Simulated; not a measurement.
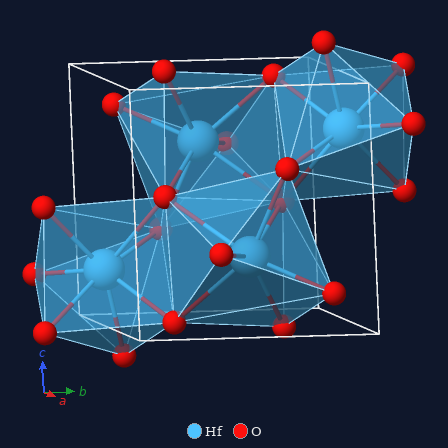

System: HfO₂, space group P2_1/c (No. 14). The picture shows the conventional cell.

The given structure:
```yaml
crystal:
  lattice:
    - [5.09593, 0.00000, -0.01279]
    - [0.00000, 5.17677, 0.00000]
    - [-0.86799, 0.00000, 5.19921]
  atoms:
    - { symbol: Hf, position: [0.27714, 0.04297, 0.20817] }
    - { symbol: Hf, position: [0.72286, 0.54297, 0.29183] }
    - { symbol: Hf, position: [0.72286, 0.95703, 0.79183] }
    - { symbol: Hf, position: [0.27714, 0.45703, 0.70817] }
    - { symbol: O, position: [0.44715, 0.75816, 0.47997] }
    - { symbol: O, position: [0.55285, 0.25816, 0.02003] }
    - { symbol: O, position: [0.55285, 0.24184, 0.52003] }
    - { symbol: O, position: [0.44715, 0.74184, 0.97997] }
    - { symbol: O, position: [0.07116, 0.33720, 0.34099] }
    - { symbol: O, position: [0.92884, 0.83720, 0.15901] }
    - { symbol: O, position: [0.92884, 0.66280, 0.65901] }
    - { symbol: O, position: [0.07116, 0.16280, 0.84099] }
```

Computed with an electronic-structure code: optical phonons of an insulator on the approach to the zone centre along x, y and z with the field of polar modes, imaginary frequencies are negative; plane waves with PAW datasets. Level: PBEsol, no spin polarisation.

- wave cutoff: 420 eV
- k mesh: 6×6×6
- occupations: fixed
- pressure: 0 GPa

What does the calculation give for the polar optical modes, transverse and longitudinal, for each direction of approach to the zone centre?

Along x the polar lines lie at 244.9, 249.9, 330.8, 342.7, 381.8, 400.5, 442.9, 490.1, 591.7, 601.5, 789.9 cm⁻¹; along y the polar lines lie at 226.6, 309.6, 331.0, 385.0, 465.2, 501.9, 555.5, 718.8, 728.4 cm⁻¹; along z the polar lines lie at 229.7, 249.9, 314.5, 342.7, 353.7, 400.5, 490.1, 495.8, 591.7, 632.4, 721.2 cm⁻¹ (lines above 2 % of the strongest).

| at | frequency (cm⁻¹) | dipole strength ((D/Å)²/amu) |
| --- | --- | --- |
| x | 116.0 | 0 |
| x | 127.0 | 0 |
| x | 129.6 | 0.038 |
| x | 130.2 | 0 |
| x | 143.7 | 0 |
| x | 163.0 | 0 |
| x | 179.1 | 0.869 |
| x | 238.2 | 0 |
| x | 244.9 | 5.48 |
| x | 246.8 | 1.3 |
| x | 249.6 | 0 |
| x | 249.9 | 16.8 |
| x | 324.0 | 0 |
| x | 325.5 | 0 |
| x | 330.8 | 22.3 |
| x | 342.7 | 36.7 |
| x | 376.1 | 0 |
| x | 381.8 | 51.1 |
| x | 390.8 | 0 |
| x | 400.5 | 28.4 |
| x | 442.9 | 10.9 |
| x | 482.3 | 0 |
| x | 490.1 | 13.5 |
| x | 500.8 | 0 |
| x | 537.8 | 0 |
| x | 557.0 | 0 |
| x | 591.7 | 13.6 |
| x | 601.5 | 34.3 |
| x | 616.9 | 0 |
| x | 641.1 | 0.042 |
| x | 652.0 | 0 |
| x | 755.8 | 0 |
| x | 789.9 | 61.7 |
| y | 116.0 | 0 |
| y | 127.0 | 0 |
| y | 129.7 | 0.002 |
| y | 130.2 | 0 |
| y | 143.7 | 0 |
| y | 163.0 | 0 |
| y | 180.5 | 0.034 |
| y | 226.6 | 19.5 |
| y | 238.2 | 0 |
| y | 246.1 | 0.273 |
| y | 249.6 | 0 |
| y | 270.4 | 0.612 |
| y | 309.6 | 63.1 |
| y | 324.0 | 0 |
| y | 325.5 | 0 |
| y | 331.0 | 26.5 |
| y | 373.6 | 0.729 |
| y | 376.1 | 0 |
| y | 385.0 | 42.3 |
| y | 390.8 | 0 |
| y | 465.2 | 2.78 |
| y | 482.3 | 0 |
| y | 500.8 | 0 |
| y | 501.9 | 19.8 |
| y | 537.8 | 0 |
| y | 555.5 | 7.95 |
| y | 557.0 | 0 |
(the first 60 of 99 rows)

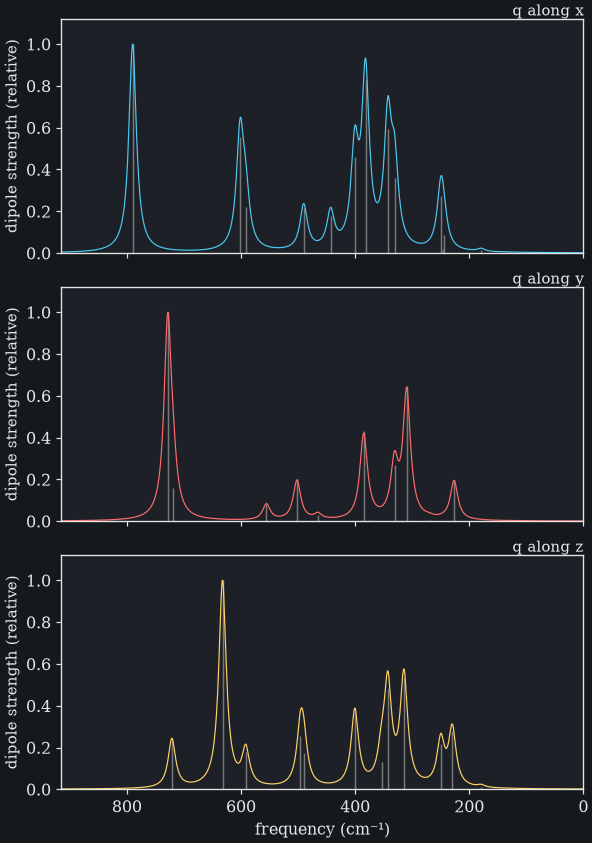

Lines are broadened by Lorentzians of 16 cm⁻¹ full width; each panel is scaled to its strongest line.

The PBEsol phonon run behind this took 20 min on 4 threads of Arm Neoverse V1, with a peak memory of 5.1 GiB. Command: `dft run input.yaml --threads 4 --pin off --max-ram 12288MiB --backend cpu --events-out ev --progress --plain --runs-dir out`. The host was shared with other jobs. The program was a development build.
